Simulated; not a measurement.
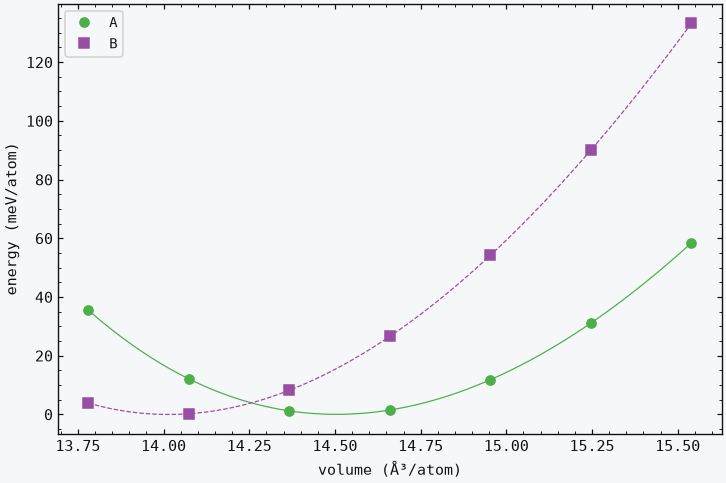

The figure compares two calculations of the energy against volume, each curve from its own zero. The first is for NbRu₃, space group Pm-3m (No. 221).

The cell holds 4 atoms.

Calculation: plane-wave DFT, no spin polarisation; energies at scaled volumes of the given cell, shape and fractions fixed, counted from the fit's minimum, third-order Birch-Murnaghan fit. Level: r2SCAN.

k mesh 7×7×7; occupations Fermi–Dirac; smearing width 0.05 eV; potentials built-in PAW; wave cutoff 500 eV; density cutoff 2000 eV.

In the second, the level changes from r2SCAN to LDA. The second calculation uses wave cutoff 420.0 eV.

> Which of A and B is the second calculation, and what did the change do?

B. The equilibrium volume falls from 14.50 to 14.01 Å³/atom (−3.4 %) and the bulk modulus rises from 287 to 311 GPa (+8.4 %).

V0 and the bulk modulus come from third-order Birch–Murnaghan fits.

Cost: 16 timed runs behind this (inputs of 4 atoms) took 1.3 to 24 s of wall time each (median 3.2 s), on 2 threads of Arm Neoverse V1. The hosts were shared with other jobs. The program was a development build.
